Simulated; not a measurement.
System: MoAs₂, space group C2/m (No. 12).

Starting cell:
```yaml
crystal:
  lattice:
    - [4.53498, -1.66230, 0.00000]
    - [4.53498, 1.66230, 0.00000]
    - [-3.79927, 0.00000, 6.75334]
  atoms:
    - { symbol: Mo, position: [0.34597, 0.34597, 0.29767] }
    - { symbol: Mo, position: [0.65403, 0.65403, 0.70233] }
    - { symbol: As, position: [0.64568, 0.64568, 0.03167] }
    - { symbol: As, position: [0.35432, 0.35432, 0.96833] }
    - { symbol: As, position: [0.90290, 0.90290, 0.60516] }
    - { symbol: As, position: [0.09710, 0.09710, 0.39484] }
```

How it was computed, with an electronic-structure code: volume and cell lengths of one structure relaxed by several density functionals; plane waves with PAW datasets, Γ-centred k mesh. All runs: no spin polarisation.

occupations Gaussian; smearing width 0.1 eV.

The space group named is that of the starting cell.

Predict the volume by functional. The cases: PBE+D3(BJ); LDA; PBE.

LDA gives 16.270 Å³/atom, PBE+D3(BJ) 16.533 Å³/atom and PBE 17.188 Å³/atom.

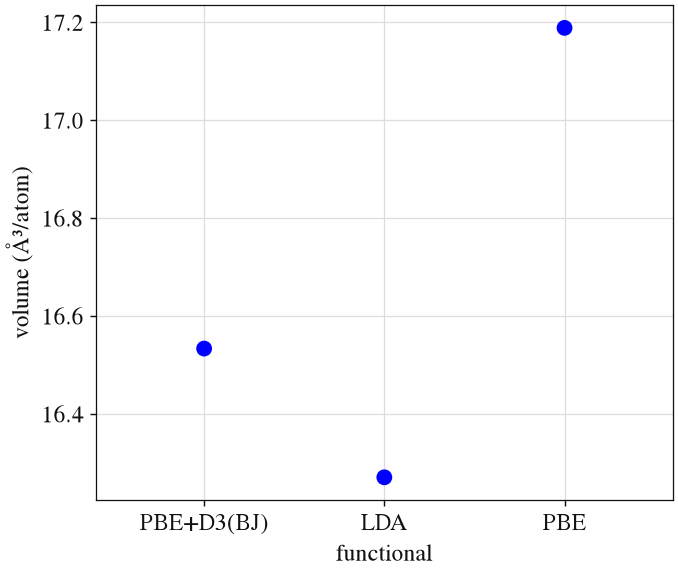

Wall-clock times with 6 atoms in the input, where recorded: PBE cell relaxation, 3.4 min; PBE+D3(BJ) cell relaxation, 3.5 min; LDA cell relaxation, 4.9 min. They ran on 2 threads of Arm Neoverse V2. The times give a sense of scale, and aren't a controlled comparison. The hosts were shared, so the times are rough. The program was a development build.
